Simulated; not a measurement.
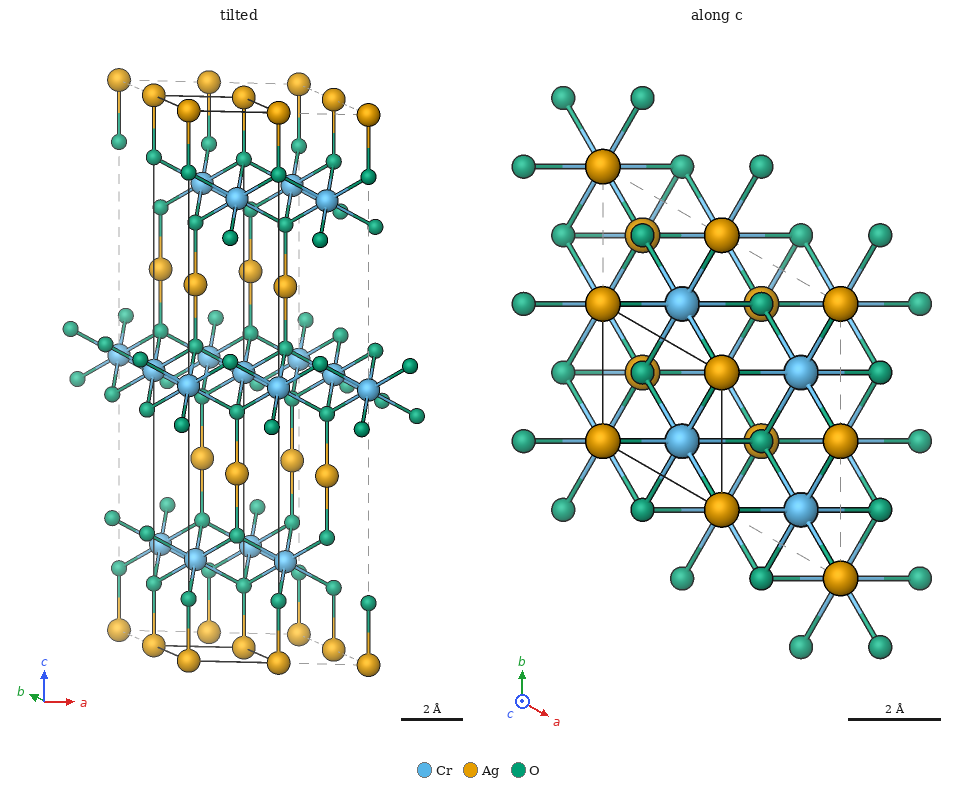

View slightly off an axis and along the c axis, drawn as a ball-and-stick model. The picture spans 2×2×1 cells, one conventional unit cell being drawn with solid lines. A few atoms beyond the faces are included.

CrAgO₂, space group R-3m (No. 166), a = 2.99 Å, b = 2.99 Å, c = 18.45 Å, α = 90.00°, β = 90.00°, γ = 120.00°.

Setup: DFT PBE+U, scalar-relativistic, plane waves, PAW; wavefunction cutoff 420 eV, k-points about 0.25 Å⁻¹ apart, Gaussian smearing of 0.05 eV, U_eff = 3.70 eV on Cr d, spinor wavefunctions. The state is ferromagnetic, in a cell of 4 atoms.

Metal or not?

Answer. A semiconductor at this level, with a gap of 1.67 eV on the k-mesh (the true edges may lie between mesh points, so the gap can be somewhat smaller).

Source of the structure: a structure as deposited in the Crystallography Open Database. Earlier steps of the study, as a rule a relaxation of our own, may have changed the cell and positions, so they can lie some per cent off the listed ones. It went into a calculation with the program.
